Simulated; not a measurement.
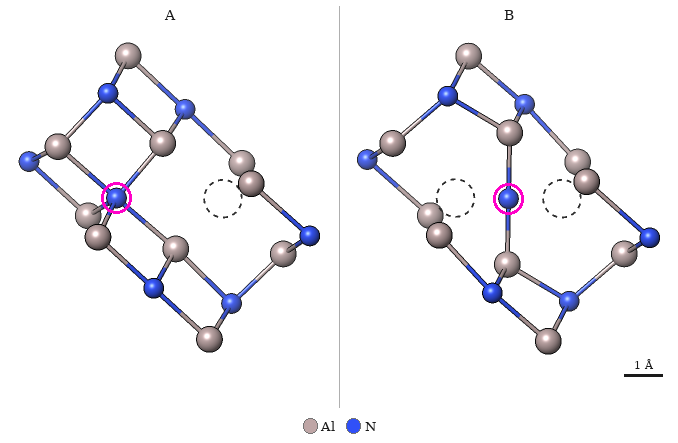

A vacancy jump of nitrogen in AlN (P6_3/mmc phase), in a neutral cell with 23 atoms, whose images lie 5.7 Å apart. One frame is the relaxed vacancy; in the other the neighbouring N atom (ringed) was set half-way along its jump of 2.84 Å and all atoms were relaxed in the symmetry of that start. Dashed circles mark empty sites. Style: ball-and-stick. Shown: the slice 3.8 Å thick through the jump, out to 4.2 Å from its middle, across the jump.

The calculation used DFT PBE, scalar-relativistic, plane waves, PAW. Settings: plane-wave cutoff 420 eV; k-point mesh 6 × 6 × 2; occupations gaussian; smearing width 0.05 eV; no spin polarisation; atoms relaxed in a fixed cell; force threshold 0.02 eV/Å.

Which frame is the half-way one, and how far apart are the two in energy?

Answer. Frame B is the half-way start after relaxation. It lies 3.10 eV above the relaxed vacancy. The atom stays half-way, on the straight line. The symmetry of the start was kept and can hold it there, so for a path with one hump at the middle this is the barrier or an upper bound to it. There it has 2 Al as nearest neighbours, the closest at 1.76 Å. Both cells are metallic on the mesh.

Limits of the set-up: the cell has an odd number of electrons but was run without spin polarisation; the k-point mesh may be coarse for a cell with partly filled bands; the periodic images lie only 5.7 Å apart, so the values are limited by the cell's size.

Of two of the runs behind this (PBE relaxation; inputs of 23 atoms), the shorter took 18 s of wall time and the longer 60 s, on 4 threads of Intel Xeon Platinum 8375C (Ice Lake). Launch command: `dft run input.yaml --threads 4 --pin off --max-ram 9216MiB --backend cpu --events-out ev --progress --plain --runs-dir out`. The hosts were shared with other jobs. The program was a development build.
